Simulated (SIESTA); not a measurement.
**MgO$_{2}$: 7 runs along one coordinate**

System: MgO$_{2}$ (Pa-3, 12 atoms in the cell).
Method: Kohn-Sham DFT of a periodic cell, LDA, PseudoDojo 0.4 standard, converted to PSML, no spin polarisation (SIESTA 5.4.2).

The 7 runs differ only in the geometry, by an even scaling of the cell at fixed fractional positions. The structure derives from a Materials Project entry.

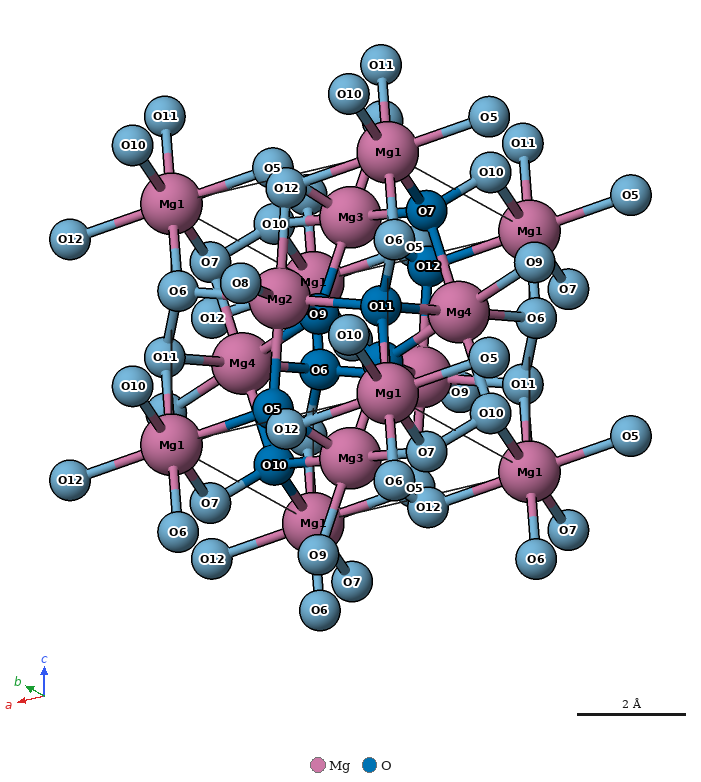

Figure 1. The structure of run 4 (ball-and-stick view of the cell of the calculation, seen at an oblique angle; neighbours outside the cell are drawn fainter; atoms are numbered from 1 in the order of the input). An atom can appear more than once, as a periodic image.

## Input of run 4
```
SystemName                      MgO2
SystemLabel                     MgO2
NumberOfSpecies                 2
NumberOfAtoms                   12
%block ChemicalSpeciesLabel
  1  12 Mg
  2   8 O
%endblock ChemicalSpeciesLabel

LatticeConstant                 1.0 Ang
%block LatticeVectors
     4.8286124700     0.0000000000     0.0000000000
     0.0000000000     4.8286124700     0.0000000000
     0.0000000000     0.0000000000     4.8286124700
%endblock LatticeVectors
AtomicCoordinatesFormat         Fractional
%block AtomicCoordinatesAndAtomicSpecies
     0.0000000000     0.0000000000     0.0000000000  1  Mg
     0.5000000000     0.0000000000     0.5000000000  1  Mg
     0.5000000000     0.5000000000     0.0000000000  1  Mg
     0.0000000000     0.5000000000     0.5000000000  1  Mg
     0.5894244400     0.9105755600     0.0894244400  2  O
     0.9105755600     0.0894244400     0.5894244400  2  O
     0.0894244400     0.5894244400     0.9105755600  2  O
     0.4105755600     0.4105755600     0.4105755600  2  O
     0.5894244400     0.5894244400     0.5894244400  2  O
     0.9105755600     0.4105755600     0.0894244400  2  O
     0.0894244400     0.9105755600     0.4105755600  2  O
     0.4105755600     0.0894244400     0.9105755600  2  O
%endblock AtomicCoordinatesAndAtomicSpecies

%block kgrid.MonkhorstPack
    4   0   0  0.0
    0   4   0  0.0
    0   0   4  0.0
%endblock kgrid.MonkhorstPack
XC.Functional                   LDA
XC.Authors                      PW92
PAO.BasisSize                   DZP
PAO.EnergyShift                 0.003 Ry
Mesh.Cutoff                     800 Ry
OccupationFunction              FD
ElectronicTemperature           0.05 eV
MaxSCFIterations                120
SCF.MustConverge                false
SCF.Mixer.Method                Pulay
SCF.Mixer.Weight                0.25
SCF.Mixer.History               8
SCF.DM.Tolerance                5.0e-05
SCF.H.Tolerance                 1.0e-03 eV
WriteForces                     true
Charge.Mulliken                 end
%block PAO.Basis
  Mg 4
  n=2 0 2
    2.614 0.000
  n=3 0 2
    8.196 0.000
  n=2 1 2
    2.949 0.000
  n=3 1 1
    8.196
%endblock PAO.Basis
```

Command:
```bash
siesta MgO2.fdf > MgO2.out 2>&1
```

Lattice vectors (Å) and fractional positions of run 4:
```
   4.828612    0.000000    0.000000
   0.000000    4.828612    0.000000
   0.000000    0.000000    4.828612
Mg  0.000000  0.000000  0.000000
Mg  0.500000  0.000000  0.500000
Mg  0.500000  0.500000  0.000000
Mg  0.000000  0.500000  0.500000
O   0.589424  0.910576  0.089424
O   0.910576  0.089424  0.589424
O   0.089424  0.589424  0.910576
O   0.410576  0.410576  0.410576
O   0.589424  0.589424  0.589424
O   0.910576  0.410576  0.089424
O   0.089424  0.910576  0.410576
O   0.410576  0.089424  0.910576
```

Run 6 differs from it as follows:
```diff
-     4.8286124700     0.0000000000     0.0000000000
-     0.0000000000     4.8286124700     0.0000000000
-     0.0000000000     0.0000000000     4.8286124700
+     4.8921541314     0.0000000000     0.0000000000
+     0.0000000000     4.8921541314     0.0000000000
+     0.0000000000     0.0000000000     4.8921541314
```

## Results, with one run withheld

| run | volume per atom (Å³) | free energy per atom, from the lowest run given (meV) | pressure (GPa) | gap on the mesh (eV) |
| --- | --- | --- | --- | --- |
| 1 | 8.819 | 11.75 | 8.88 | 4.04 |
| 2 | 9.007 | 3.70 | 4.95 | 3.91 |
| 3 | 9.194 | 0.00 | 1.41 | 3.79 |
| 4 | 9.382 | 0.25 | −1.78 | 3.68 |
| 5 | 9.569 | 4.05 | −4.65 | 3.57 |
| 6 | 9.757 | ? | ? | ? |
| 7 | 9.945 | 20.99 | −9.65 | 3.36 |

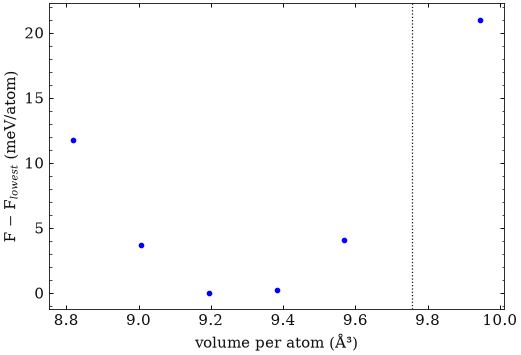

Figure 2. Free energy per atom of the runs given; the dotted line marks run 6.

Fit the runs given and predict run 6.

A cubic polynomial in V^(−2/3) (the Birch–Murnaghan form), fitted to the 6 runs given, misses them by at most 0.01 meV per atom. With x = V^(−2/3) − 0.22601 Å⁻², it reads F = −0.29073 − 210 x + 2.0163e+05 x² + 29489 x³ (meV per atom). At run 6 it gives 11.06 meV per atom, and the run itself gives 11.06. The slope of the fit gives a pressure −dF/dV of −7.26 GPa there, and the run prints −7.27 GPa. The fit has its minimum at 9.275 Å³ per atom, where V d²F/dV² gives 159 GPa. Cell shape and fractional positions are held, so this is the stiffness under even scaling; the relaxed bulk modulus wasn't computed. The gap on the mesh goes, without turning, from 4.04 eV in run 1 to 3.36 eV in run 7; run 6 has 3.46 eV. These are gaps of this functional on this mesh, which can miss the band edges; they aren't the measured gap.

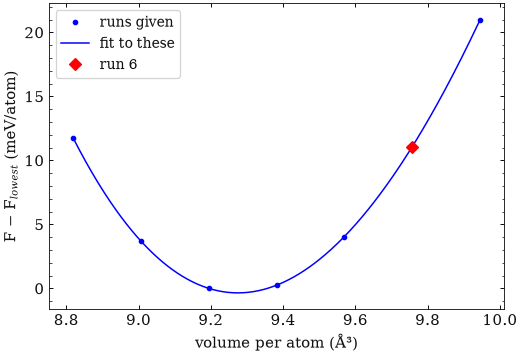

Figure 3. The fit and the withheld run.

## Some lines of the output (run 6)
```
[...]
outcell: Cell volume (Ang**3)        :    117.0848
stepf: Fermi-Dirac step function
siesta: Etot    =    -10042.580491
siesta: FreeEng =    -10042.580491
        iscf     Eharris(eV)        E_KS(eV)     FreeEng(eV)     dDmax    Ef(eV) dHmax(eV)
siesta: E_KS(eV) =           -10046.3114
siesta: E_KS - E_eggbox =    -10046.3114
siesta: Etot    =    -10046.311351
siesta: FreeEng =    -10046.311351
siesta:         Fermi =      -5.130669
siesta: Cell volume =        117.084766 Ang**3
    Orbital volume contribution        =           6.354906 eV
```

Notes: Points of doubt noted for this run: mulliken charges mean little with such far-reaching orbitals. With a small basis of atomic orbitals these values can differ much from converged plane-wave results.

Time and hardware: 7 timed runs behind this (LDA single point; inputs of 12 atoms) took 1.7 to 2 min of wall time each (median 1.9 min), on one thread of Arm Neoverse V2. The hosts were shared with other jobs.
